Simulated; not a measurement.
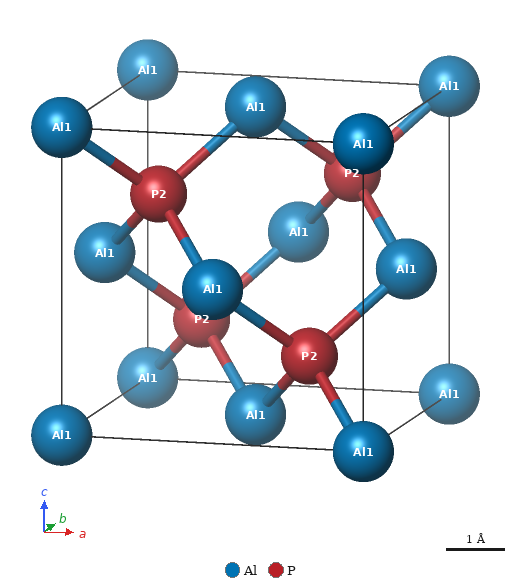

Reference structure: solid AlP (built on the measured structure type) at its r2SCAN-relaxed geometry. The picture is a ball-and-stick view of the conventional cell (4 times the calculation's cell), seen slightly off an axis. Lengths and directions refer to the drawn axes.

Computed with DFT, HSE06, plane waves, PAW. (plane-wave cutoff 420 eV; k-point mesh 6 × 6 × 6; occupations fixed; no spin polarisation)

Now this is done to it. The cell is strained by 0.0 % along b and +2.9 % across it (volume +6.0 %). The atoms were relaxed with r2SCAN under that strain, and this is a single point on that geometry.

The input:
```yaml
crystal:
  lattice:
    - [0.0, 2.8200689873, 2.7392607939]
    - [2.8200689873, 0.0, 2.7392607939]
    - [2.8200689873, 2.8200689873, 0.0]
  atoms:
    - { symbol: Al, position: [0.0, 0.0, 0.0] }
    - { symbol: P, position: [0.25, 0.25, 0.25] }
kpoints:
  mp_grid: { grid: [6, 6, 6] }
  band_path:
    path:
      - [0.0, 0.0, 0.0]
      - [-0.5, -0.5, 0.0]
      - [-0.375, -0.375, 0.25]
      - [-0.375, 0.0, 0.375]
      - [0.0, 0.0, 0.5]
      - [-0.5, -0.25, 0.25]
    npoints: 1
hamiltonian:
  xc: hse06
scf:
  occupations: { method: fixed }
  n_extra_bands: 4
output:
  forces: true
  stress: true
  eigenvalues: true
```

Launched with:
```bash
dft run input.yaml --threads 4 --pin off --max-ram 4608MiB --backend cpu --events-out ev --progress --plain --runs-dir out
```

> What is the effect?

The energy rises by 22.4 meV per atom. The pressure goes from −0.1 to −4.8 GPa. The principal stresses (compression positive) are −3.5 GPa along b and −5.5 GPa across it. All forces vanish by symmetry. Some distances before and after: Al–P 2.372 → 2.419 Å. The space group (tolerance 0.01 Å) goes from F-43m (No. 216) to I-4m2 (No. 119).

Drawn alike, the variant:

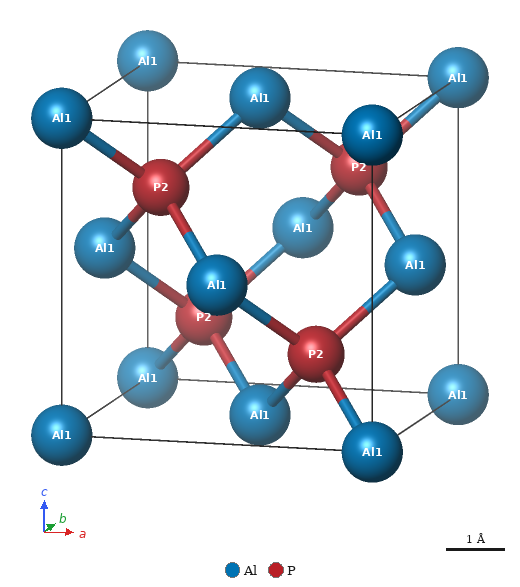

Of two timed runs behind this (HSE06 single point; inputs of 2 atoms), the shorter took 13 s of wall time and the longer 18 s, on 4 threads of Intel Xeon Platinum 8488C (Sapphire Rapids). The hosts were shared with other jobs. The program was a development build.
